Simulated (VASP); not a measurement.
## HfN: a changed input and its effect

System: HfN (P1, 2 atoms in the cell).
Method of run 1: Kohn-Sham DFT of a periodic cell, PBEsol, VASP PAW PBE potentials, recommended, no spin polarisation (VASP 6.6.1).

The structure derives from a Materials Project entry. 

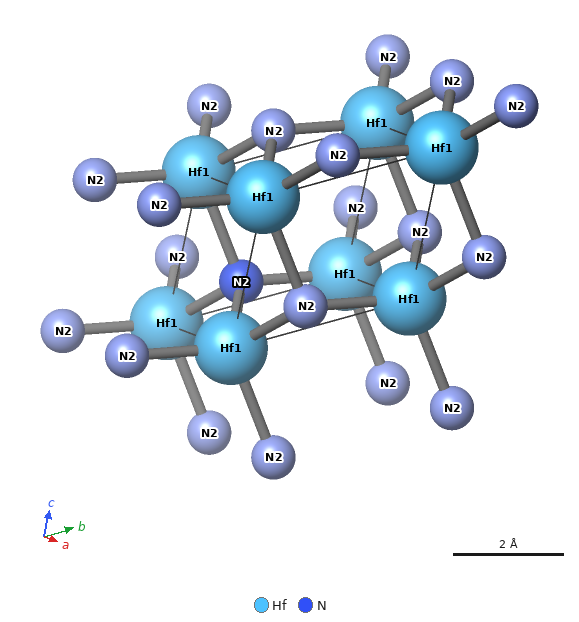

Fig. 1: The structure as given in the input (ball-and-stick view of the cell of the calculation, seen slightly off an axis; neighbours outside the cell are drawn fainter; atoms are numbered from 1 in the order of the input). Near neighbours in the crystal (not all of them lie inside the picture): Hf has 4 N at 2.02 to 2.20 Å; N has 4 Hf at 2.02 to 2.20 Å.

INCAR, run 1:
```
SYSTEM = HfN
PREC = Accurate ; ENCUT = 900
EDIFF = 1E-8 ; ISMEAR = 0
SIGMA = 0.05 ; LREAL = .False.
LASPH = .True. ; NELM = 100
ALGO = Normal ; ISIF = 2
LWAVE = .False. ; LCHARG = .False.
GGA = PS ; ADDGRID = .False.
```

KPOINTS, run 1:
```
Automatic mesh
0
Gamma
  12 12 12
  0 0 0
```

POSCAR, run 1:
```
HfN
1.0
    0.0000000000      2.4548220000      2.4548220000
    2.4548220000      0.0000000000      2.4548220000
    2.4548220000      2.4548220000      0.0000000000
Hf N
1 1
Direct
    0.0013890000     -0.0035870000      0.0084710000
    0.2560200000      0.2829830000      0.2320270000
```

Command:
```bash
cat potpaw_PBE.64/Hf_pv/POTCAR potpaw_PBE.64/N/POTCAR > POTCAR
mpirun -np 1 vasp_std > vasp.out
```

Hardware: 1 thread of Intel Xeon (Granite Rapids), 64 GiB of memory available, shared host.

OSZICAR and lines of OUTCAR (run 1):
```
N       E                     dE             d eps       ncg     rms          rms(c)
DAV:   1     0.616889791714E+02    0.61689E+02   -0.10915E+04 19096   0.192E+03
DAV:   2    -0.210476031674E+02   -0.82737E+02   -0.77789E+02 25067   0.350E+02
DAV:   3    -0.254609881190E+02   -0.44134E+01   -0.43363E+01 24199   0.681E+01
DAV:   4    -0.255335968484E+02   -0.72609E-01   -0.72190E-01 24401   0.983E+00
DAV:   5    -0.255354127403E+02   -0.18159E-02   -0.18141E-02 27015   0.125E+00    0.553E+01
DAV:   6    -0.223053584097E+02    0.32301E+01   -0.20255E+01 24071   0.344E+01    0.393E+01
DAV:   7    -0.221985008705E+02    0.10686E+00   -0.11684E+00 23070   0.959E+00    0.246E+01
DAV:   8    -0.221872043896E+02    0.11296E-01   -0.11060E-01 23533   0.415E+00    0.605E+00
DAV:   9    -0.221760487745E+02    0.11156E-01   -0.50913E-02 26238   0.193E+00    0.170E+00
DAV:  10    -0.221756280898E+02    0.42068E-03   -0.18854E-03 24257   0.425E-01    0.230E-01
DAV:  11    -0.221756280552E+02    0.34589E-07   -0.26378E-04 27226   0.156E-01    0.567E-02
DAV:  12    -0.221756243523E+02    0.37029E-05   -0.38710E-05 24133   0.539E-02    0.191E-02
DAV:  13    -0.221756234050E+02    0.94728E-06   -0.45501E-06 23796   0.202E-02    0.256E-03
DAV:  14    -0.221756234453E+02   -0.40293E-07   -0.24946E-07 24123   0.543E-03    0.336E-03
DAV:  15    -0.221756234368E+02    0.85611E-08   -0.50404E-09 17163   0.919E-04
   1 F= -.22175623E+02 E0= -.22175199E+02  d E =-.848006E-03
[... from OUTCAR:]
  free energy    TOTEN  =       -22.17562344 eV
  energy without entropy =      -22.17477543  energy(sigma->0) =      -22.17519943
 E-fermi :   5.6069     XC(G=0): -11.3936     alpha+bet :-11.9557
  free  energy   TOTEN  =       -22.1756234368 eV
  energy  without entropy=      -22.1747754306  energy(sigma->0) =      -22.17519943
```

The input of run 2 differs as follows (lines with − go, lines with + come):
```diff
-PREC = Accurate ; ENCUT = 900
-EDIFF = 1E-8 ; ISMEAR = 0
-SIGMA = 0.05 ; LREAL = .False.
+PREC = Accurate ; ENCUT = 520
+EDIFF = 1E-7 ; ISMEAR = 0
+SIGMA = 0.05 ; LREAL = Auto
-  12 12 12
+  10 10 10
```

How does run 2 compare with run 1?

The energy of run 2 (smearing taken to zero) is 3.2 meV per atom higher, the joint effect of these numerical settings. The SCF takes 13 iterations against 15. The irreducible k-points go from 868 to 504. The plane waves at Γ go from 1837.0 to 821.0. On the same kind of shared host run 2 took about 0.53 times as long.

OSZICAR and lines of OUTCAR (run 2):
```
N       E                     dE             d eps       ncg     rms          rms(c)
DAV:   1     0.407327180839E+02    0.40733E+02   -0.81604E+03 11096   0.124E+03
DAV:   2    -0.228071988669E+02   -0.63540E+02   -0.60233E+02 15172   0.248E+02
DAV:   3    -0.254943832218E+02   -0.26872E+01   -0.26623E+01 13942   0.444E+01
DAV:   4    -0.255215409913E+02   -0.27158E-01   -0.27106E-01 13654   0.490E+00
DAV:   5    -0.255220085815E+02   -0.46759E-03   -0.46742E-03 14997   0.534E-01    0.553E+01
DAV:   6    -0.223134984596E+02    0.32085E+01   -0.20362E+01 12773   0.303E+01    0.400E+01
DAV:   7    -0.221946090934E+02    0.11889E+00   -0.11068E+00 13137   0.902E+00    0.244E+01
DAV:   8    -0.221769198979E+02    0.17689E-01   -0.92644E-02 13572   0.324E+00    0.528E+00
DAV:   9    -0.221696241908E+02    0.72957E-02   -0.36154E-02 13221   0.143E+00    0.169E+00
DAV:  10    -0.221692369495E+02    0.38724E-03   -0.25098E-03 14239   0.454E-01    0.773E-02
DAV:  11    -0.221692406710E+02   -0.37215E-05   -0.83367E-05 13554   0.104E-01    0.826E-02
DAV:  12    -0.221692373226E+02    0.33484E-05   -0.16031E-05 13915   0.346E-02    0.635E-03
DAV:  13    -0.221692372420E+02    0.80556E-07   -0.81486E-07 13492   0.942E-03
   1 F= -.22169237E+02 E0= -.22168772E+02  d E =-.929521E-03
[... from OUTCAR:]
  free energy    TOTEN  =       -22.16923724 eV
  energy without entropy =      -22.16830772  energy(sigma->0) =      -22.16877248
 E-fermi :   5.5323     XC(G=0): -11.3943     alpha+bet :-11.9557
  free  energy   TOTEN  =       -22.1692372420 eV
  energy  without entropy=      -22.1683077214  energy(sigma->0) =      -22.16877248
```

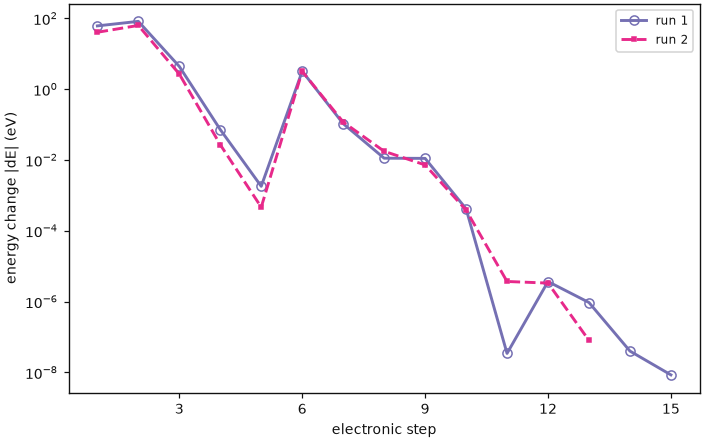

Fig. 2: Convergence of the two runs: energy change |dE| against the electronic step. Run 1 takes 15 steps in all, and run 2 takes 13.

The two runs side by side:

| quantity | run 1 | run 2 |
| --- | --- | --- |
| outcome | converged | converged |
| free energy per atom (eV) | −11.0878 | −11.0846 |
| energy per atom, smearing taken to zero (eV) | −11.0876 | −11.0844 |
| gap on the mesh (eV) | 0.00 | 0.00 |
| pressure (GPa) | −4.38 | −4.38 |
| largest force (eV/Å) | 1.475 | 1.482 |
| SCF iterations | 15 | 13 |
| irreducible k-points | 868 | 504 |
| plane waves at Γ | 1837 | 821 |

For both runs: Spin–orbit coupling is left out, which matters for Hf. The cell holds an odd number of electrons but the run has no spin polarisation. For run 2: The settings depart from the standard set-up of this series, which can bear on the numbers.

Timing: of two timed runs behind this (PBEsol single point; inputs of 2 atoms), the shorter took 2.5 min of wall time and the longer 4.8 min, on one MPI rank of Intel Xeon 6975P-C (Granite Rapids). The machines were shared, so the times are rough.
